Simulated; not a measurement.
## Single-point calculation of CuO

The run: single-point calculation of CuO (4 atoms in the cell). Method and program: DFT r2SCAN, scalar-relativistic, plane waves, PAW, spin-polarised.

The structure derives from a Materials Project entry. It belongs to a series of runs on one base structure; here: kmesh: [1, 1, 1] Gamma-centred. Figures and captions count atoms from 1; the log counts them from 0 in places.

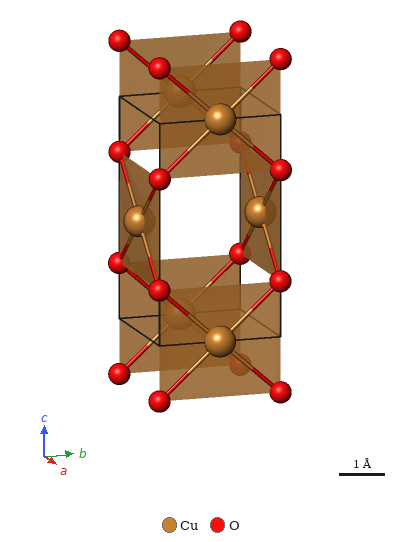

The structure (polyhedral view of the cell of the calculation, seen slightly off an axis; polyhedra are completed across the faces of the cell). An atom can appear more than once, as a periodic image.

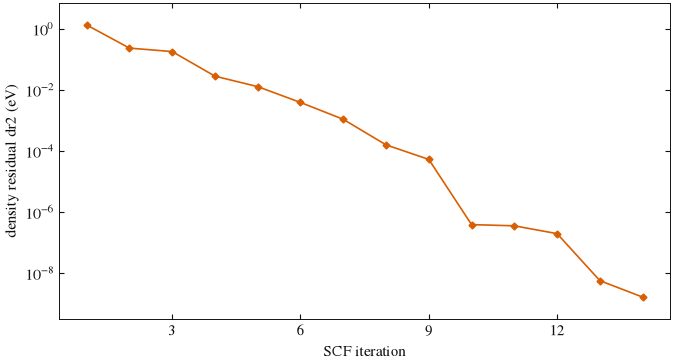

Convergence of the self-consistent field: density residual dr2 against the SCF iteration. The residual falls at every step.

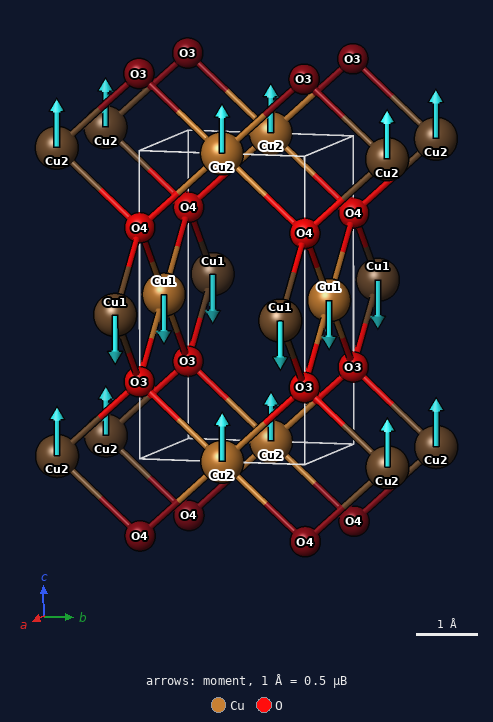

Magnetic moments of the sites as teal arrows (ball-and-stick view of the cell of the calculation, seen slightly off an axis; neighbours outside the cell are drawn fainter; atoms are numbered from 1 in the order of the input); small moments hardly show. The run is collinear, so the axis drawn is arbitrary. Site moments: Cu1 (−0.43 μB); Cu2 (0.43 μB). They are counted near the atoms and needn't add up to the moment of the cell.

These pictures come from the run below.

## Input
```yaml
crystal:
  lattice:
    - [2.8795009639, 0.0, 0.0]
    - [0.039072758, 2.8792794796, 0.0]
    - [0.0174953863, 0.0172449008, 5.1763391994]
  atoms:
    - { symbol: Cu, position: [0.5, 0.0, 0.5], spin: -0.61 }
    - { symbol: Cu, position: [0.0, 0.5, 0.0], spin: 0.61 }
    - { symbol: O, position: [0.00157603, 0.99832822, 0.2501129] }
    - { symbol: O, position: [0.99842397, 0.00167178, 0.7498871] }
basis:
  ecutwfc: 500
kpoints:
  mp_grid: { grid: [1, 1, 1] }
hamiltonian:
  xc: r2scan
scf:
  occupations: { method: gaussian, width: 0.1 }
output:
  forces: true
  stress: true
  eigenvalues: true
  populations: true
magnetization:
  spin_polarized: true
```

Launch command:
```bash
dft run input.yaml --threads 1 --pin off --max-ram 2560MiB --backend cpu --events-out ev --progress --plain --runs-dir out
```

## The program's output
```
Engine: dft, x86_64-unknown-linux-gnu
Pseudopotentials: kind: paw
Pseudopotential: Cu, paw, valence charge 19, recommended cutoff 500 eV (meta_gga), Cu.paw
Pseudopotential: O, paw, valence charge 6, recommended cutoff 500 eV (meta_gga), O.paw
Functional definition: r2SCAN
  parameter k0 = 0.174
  parameter k1 = 0.065
  parameter a1 = 4.9479
  exchange = r2scan_x(k0 = k0, k1 = k1, a1 = a1)
  correlation = r2scan_c
Crystal: 4 atoms, lattice volume = 42.916 Å³
Basis set: ecut = 500 eV, 1087 PW (Γ), exchange–correlation on 96×96×160 points (64 copies of the dense FFT grid, shifted against one another)
Bands: 31, of which v1, the nominal top of the filled ones, is band 25 counted from 1 (24 counted from 0)
Symmetry: 2 space group operations
Space group: P-1 (ITA 2), of the structure as read, at distance tolerance 3.5e-5 Å
Magnetic group: BNS 2.4 (UNI 4), of the structure as read, at distance tolerance 3.5e-5 Å
k-points: 1
Non-local potential: Cu, projectors of the file, l = 0: 3, l = 1: 2, l = 2: 3, l = 3: 1
Non-local potential: O, projectors of the file, l = 0: 2, l = 1: 2, l = 2: 1
PAW form: soft (Blöchl's): semilocal exchange-correlation on the pseudo side does not see the compensation charge
PAW frozen core: Cu, regenerated for the run's functional (the file was generated under x = pbe(κ = 0.804, μ = 0.2195149727645171), c = pbe(β = 0.06672455060314922))
PAW frozen core: O, regenerated for the run's functional (the file was generated under x = pbe(κ = 0.804, μ = 0.2195149727645171), c = pbe(β = 0.06672455060314922))
PAW one-centre angular grid: Cu, 590 points (default); XC on 160 Gauss nodes
PAW one-centre angular grid: O, 302 points (default); XC on 160 Gauss nodes
Initial density: superposition of atomic densities (chi_scale 0.1, normalization cell, long waves kept (reshape's long-wave potential 0.00 eV rms))
Starting moments: Σ|m| = 1.22 μB on 2 of 4 sites
Starting magnetic order: compensated ferrimagnet; no operation exchanges its spin sublattices
Initial wavefunctions: pseudopotential atomic-orbital guess
Functional: x = r2scan, c = r2scan; τ floored in thin density (d = 2e-4 eV/Å³)
iter 1 solved again at ethr=2.70e-3 eV; its pass at ethr=3.10e-3 eV (dr2=1.35e0 eV) is discarded
SCF iter   1: F=—  HF=-14392.979396 eV  |F-HF|=—  |Δ(HF+E_count)|=         —  Δρ=4.81e-2 (↑4.81e-2 ↓4.80e-2)  dr2=1.34e0  dr2_τ=9.72e-2  dr2_m=4.32e-1  M=-0.001 μB ∫|m|=1.480 μB  β_m=0.30  ethr=2.70e-3  ⟨swp⟩=1.0  Hψ=303  notcnv=0
preconditioner: auto → none  [insulator: Δε(μ)=0.278 eV  Ē_g=13.513 eV  σ=0.100 eV  W_gap=0.95  n_scr=16 (ndim 8)  ℏωp=33.1 eV  f_vac=0.003  D(μ)=3.04/eV (n_scr^D=36)  ε∞_Penn≈7.0]
SCF iter   2: F=—  HF=-14393.714330 eV  |F-HF|=—  |Δ(HF+E_count)|=   7.35e-1  Δρ=3.40e-2 (↑3.40e-2 ↓3.38e-2)  dr2=2.34e-1  dr2_τ=1.61e-2  dr2_m=2.96e-1  M=0.000 μB ∫|m|=1.536 μB  β_m=0.30  ethr=2.68e-3  ⟨swp⟩=2.0  Hψ=106  notcnv=0  κ⁻¹=1.0e0(r=1)
spin-set hold released at iteration 2 (site moments show no strong build): the magnetisation degrees of freedom join the quasi-Newton model from the next iteration; the mixer history was kept
SCF iter   3: F=—  HF=-14394.121948 eV  |F-HF|=—  |Δ(HF+E_count)|=   4.08e-1  Δρ=2.52e-2 (↑2.50e-2 ↓2.52e-2)  dr2=1.80e-1  dr2_τ=5.74e-3  dr2_m=1.38e-1  M=-0.000 μB ∫|m|=1.582 μB  β_m=0.30  ethr=4.68e-4  ⟨swp⟩=2.0  Hψ=114  notcnv=0  defer=2  κ⁻¹=1.4e-1(r=2)
SCF iter   4: F=—  HF=-14394.438896 eV  |F-HF|=—  |Δ(HF+E_count)|=   3.17e-1  Δρ=1.25e-2 (↑1.25e-2 ↓1.22e-2)  dr2=2.82e-2  dr2_τ=1.74e-3  dr2_m=3.96e-2  M=0.000 μB ∫|m|=1.610 μB  β_m=0.30  ethr=3.60e-4  ⟨swp⟩=2.0  Hψ=104  notcnv=0  defer=2  κ⁻¹=6.1e-2(r=3)
SCF iter   5: F=—  HF=-14394.543603 eV  |F-HF|=—  |Δ(HF+E_count)|=   1.05e-1  Δρ=4.96e-3 (↑4.96e-3 ↓3.69e-3)  dr2=1.28e-2  dr2_τ=1.04e-4  dr2_m=2.92e-3  M=0.000 μB ∫|m|=1.655 μB  β_m=0.30  ethr=5.64e-5  ⟨swp⟩=2.0  Hψ=120  notcnv=0  defer=4  κ⁻¹=8.4e-3(r=4)
SCF iter   6: F=—  HF=-14394.545113 eV  |F-HF|=—  |Δ(HF+E_count)|=   1.51e-3  Δρ=2.98e-3 (↑2.14e-3 ↓2.98e-3)  dr2=3.89e-3  dr2_τ=3.97e-5  dr2_m=1.30e-3  M=0.000 μB ∫|m|=1.661 μB  β_m=0.30  ethr=2.55e-5  ⟨swp⟩=2.0  Hψ=75  notcnv=0  defer=4  κ⁻¹=2.2e-3(r=5)
SCF iter   7: F=—  HF=-14394.545176 eV  |F-HF|=—  |Δ(HF+E_count)|=   6.32e-5  Δρ=1.76e-3 (↑1.76e-3 ↓1.60e-3)  dr2=1.09e-3  dr2_τ=1.97e-5  dr2_m=7.17e-4  M=0.000 μB ∫|m|=1.664 μB  β_m=0.30  ethr=7.77e-6  ⟨swp⟩=1.0  Hψ=58  notcnv=0  defer=4  κ⁻¹=9.0e-5(r=6)
SCF iter   8: F=—  HF=-14394.545477 eV  |F-HF|=—  |Δ(HF+E_count)|=   3.01e-4  Δρ=4.09e-4 (↑4.04e-4 ↓4.09e-4)  dr2=1.59e-4  dr2_τ=7.77e-7  dr2_m=1.96e-5  M=0.000 μB ∫|m|=1.671 μB  β_m=0.30  ethr=2.17e-6  ⟨swp⟩=2.0  Hψ=90  notcnv=0  defer=4  κ⁻¹=9.6e-6(r=7)
SCF iter   9: F=—  HF=-14394.545471 eV  |F-HF|=—  |Δ(HF+E_count)|=   6.78e-6  Δρ=2.26e-4 (↑2.24e-4 ↓2.26e-4)  dr2=5.31e-5  dr2_τ=2.36e-7  dr2_m=4.22e-6  M=0.000 μB ∫|m|=1.672 μB  β_m=0.30  ethr=3.17e-7  ⟨swp⟩=1.0  Hψ=58  notcnv=0  defer=4  κ⁻¹=2.6e-6(r=8)
SCF iter  10: F=—  HF=-14394.545457 eV  |F-HF|=—  |Δ(HF+E_count)|=   1.39e-5  Δρ=5.09e-5 (↑4.99e-5 ↓5.09e-5)  dr2=3.89e-7  dr2_τ=2.06e-8  dr2_m=7.20e-7  M=0.000 μB ∫|m|=1.674 μB  β_m=0.30  ethr=1.06e-7  ⟨swp⟩=3.0  Hψ=94  notcnv=0  defer=4  κ⁻¹=1.3e-6(r=8)
SCF iter  11: F=—  HF=-14394.545458 eV  |F-HF|=—  |Δ(HF+E_count)|=   1.18e-6  Δρ=3.58e-5 (↑3.58e-5 ↓3.52e-5)  dr2=3.56e-7  dr2_τ=7.91e-9  dr2_m=3.68e-7  M=0.000 μB ∫|m|=1.674 μB  β_m=0.30  ethr=2.00e-10  ⟨swp⟩=8.0  Hψ=256  notcnv=0  κ⁻¹=5.6e-7(r=8)
SCF iter  12: F=—  HF=-14394.545459 eV  |F-HF|=—  |Δ(HF+E_count)|=   8.81e-7  Δρ=1.71e-5 (↑1.71e-5 ↓1.64e-5)  dr2=1.97e-7  dr2_τ=8.87e-10  dr2_m=3.96e-8  M=0.000 μB ∫|m|=1.675 μB  β_m=0.30  ethr=7.12e-10  ⟨swp⟩=2.0  Hψ=99  notcnv=0  κ⁻¹=3.6e-8(r=8)
SCF iter  13: F=—  HF=-14394.545459 eV  |F-HF|=—  |Δ(HF+E_count)|=   1.46e-8  Δρ=5.08e-6 (↑5.08e-6 ↓4.96e-6)  dr2=5.69e-9  dr2_τ=3.02e-10  dr2_m=6.76e-9  M=0.000 μB ∫|m|=1.675 μB  β_m=0.30  ethr=2.00e-10  ⟨swp⟩=4.0  Hψ=221  notcnv=0  κ⁻¹=1.4e-7(r=8)
SCF iter  14: F=-14394.545459 eV  HF=-14394.545459 eV  |F-HF|=1.91e-9  |Δ(HF+E_count)|=   1.64e-8  Δρ=2.53e-6 (↑2.25e-6 ↓2.53e-6)  dr2=1.65e-9  dr2_τ=3.94e-11  dr2_m=1.52e-9  M=0.000 μB ∫|m|=1.675 μB  ethr=1.14e-11  ⟨swp⟩=3.0  Hψ=168  notcnv=0
SCF 1 converged in 14 iterations: F = -14394.545459 eV  dr2 = 1.65e-9
  greatest PAW one-centre occupation: 1.000 electrons in one spin orbital (limit 2), on the Cu atom at site 1 (counted from 0), in its partial waves of l = 0
this state was not tested for a lower state beside it, because the mixer in use, unlike msr1, does not test its closes by its own steps (another_mixer; see scf.mixing.algorithm and scf.lower_state_search)
SCF converged after 14 iterations
Magnetization: 0.0000 μB (25.0000 up, 25.0000 down)
Absolute magnetization: 1.7246 μB (∫|ρ↑−ρ↓|, with the PAW one-centre terms)
Spin contamination: 1.0069 ħ² per cell (⟨S²⟩ above its minimum at these occupations)
Per-site moments (μB) at R_I (Å): [(-0.42694233326246517, 0.7983571883277322), (0.42672353309921546, 0.7986000271989621), (0.0001189034759160382, 0.7983571883277322), (0.00011890347591610169, 0.7983571883277323)]
Free energy (F): -14394.545459 eV
Harris-Foulkes:  -14394.545459 eV  (|F-HF|=1.91e-9)
Internal energy: -14394.545459 eV  (E = F + TS)
E sigma→0 (E₀):  -14394.545459 eV
Fermi energy:    12.210284 eV
--- Per-component energies (eV) ---
  E_band       = -973.482247
  E_kinetic    = 951.411824
  E_local      = -10034.095888  (includes V_loc(G=0)·N_el)
  E_nonlocal   = 875.431643
  E_hartree    = 4345.502184
  E_xc         = -310.831706
  E_vxc        = -454.426835  (∫ρ·V_xc dr)
  E_paw        = -3665.601759  (= ΣΔE_a)
  E_vpaw       = -1033.390626  (= ΣTr[D̂ρ^β])
  E_aug_tail   = 0.002536  (compensation charges beyond the density's cutoff)
  E_vtau       = 30.577530  (kinetic-family band-sum trace: ∫τ·v_τ [+ j·A + Jᵃ·Aᵃ] dr)
  E_ewald      = -6555.698196
  E_core_change = -0.666098  (= ΣΔE_core)
  E_smearing   = -0.000000  (= −TS)
  E_closure    = -0.000000  (closes the sum)
  Σ components = -14394.545459   (vs F -14394.545459, Δ=0.00e0)
--- Forces (eV/Å), atoms counted from 1 ---
  atom   1  Cu     0.00000000     0.00000000     0.00000000
  atom   2  Cu     0.00000000     0.00000000     0.00000000
  atom   3  O     -0.01611972     0.01585259    -0.01440285
  atom   4  O      0.01611972    -0.01585259     0.01440285
  max |Σ_I F_I| component: 0.00e0 eV/Å
--- Stress (GPa, compression-positive) ---
      -11.559801      -0.555706      -0.171953
       -0.555729     -11.566874      -0.182138
       -0.171955      -0.182140      15.025121
  P = ⅓ Tr σ = -2.7005 GPa (-27.005 kbar)
--- Band table (eV) ---
  k-point 0 ↑: bands = ["-106.4491", "-105.6524", "-62.3908", "-62.3583", "-61.9604", "-61.7165", "-61.3714", "-61.3166", "-9.2511", "-7.8881", "2.9591", "5.0067", "6.1981", "6.7184", "7.1995", "7.5262", "7.7647", "7.9158", "8.0085", "8.1388", "8.2830", "8.6866", "8.7331", "9.0705", "11.4035", "13.0183", "13.0340", "18.1173", "19.1805", "25.6027", "26.7185"]
  k-point 0 ↓: bands = ["-106.4514", "-105.6508", "-62.3935", "-62.3606", "-61.9620", "-61.7147", "-61.3699", "-61.3150", "-9.2509", "-7.8878", "2.9590", "5.0007", "6.2020", "6.7172", "7.2001", "7.5265", "7.7637", "7.9138", "8.0102", "8.1395", "8.2848", "8.6866", "8.7348", "9.0706", "11.4071", "13.0133", "13.0341", "18.1173", "19.1805", "25.6028", "26.7173"]
--- Löwdin populations: 4 sites ---
  site symbol       q [e]    m [muB]
     0     Cu     18.2065    -0.3526
     1     Cu     18.2072     0.3524
     2      O      6.7035     0.0001
     3      O      6.7035     0.0001
  spilling = 0.003585 (of n_electrons = 50.000000)
```

## File populations.tsv
```
# site	symbol	l	j	q_up	q_dn
# orbitals = lowdin
# n_electrons = 50.000000
# spilling = 0.003585
0	Cu	0_3S	-	0.998145	0.998089
0	Cu	0_4S	-	0.413403	0.399001
0	Cu	1_3P	-	2.999755	2.999667
0	Cu	2_3D	-	4.515678	4.882802
1	Cu	0_3S	-	0.998090	0.998146
1	Cu	0_4S	-	0.399060	0.413472
1	Cu	1_3P	-	2.999667	2.999755
1	Cu	2_3D	-	4.882992	4.516021
2	O	0_2S	-	0.821659	0.821658
2	O	1_2P	-	2.530137	2.530045
3	O	0_2S	-	0.821659	0.821658
3	O	1_2P	-	2.530137	2.530045
```

## Key numbers

| quantity | value |
| --- | --- |
| outcome | converged |
| space group (tolerance 0.01 Å) | C2/c (15) |
| electrons treated | 50 |
| free energy | −14394.5455 eV |
| Fermi energy | 12.210 eV |
| gap on the k-point mesh | 1.61 eV |
| net moment of the cell | 0.00 μB |
| integrated absolute moment | 1.72 μB |
| pressure | −2.70 GPa |
| largest force (length of the vector) | 0.027 eV/Å |
| hardware | 1 thread of Intel Xeon @ 2.50GHz (Skylake/Cascade Lake), 189 GiB of memory available, shared host |
| wall time | 11 s |
| peak memory | 0.41 GiB |

## Remarks

The electronic state found may not be the lowest one. Warnings of the run: no lower state was ruled out. The mesh needn't hold the band edges, so the true gap of this method can differ. Semilocal DFT without U tends to delocalise the d electrons of such compounds and to underestimate the gap. The k-point mesh may be coarse for a cell of this size, so the results may not be converged.
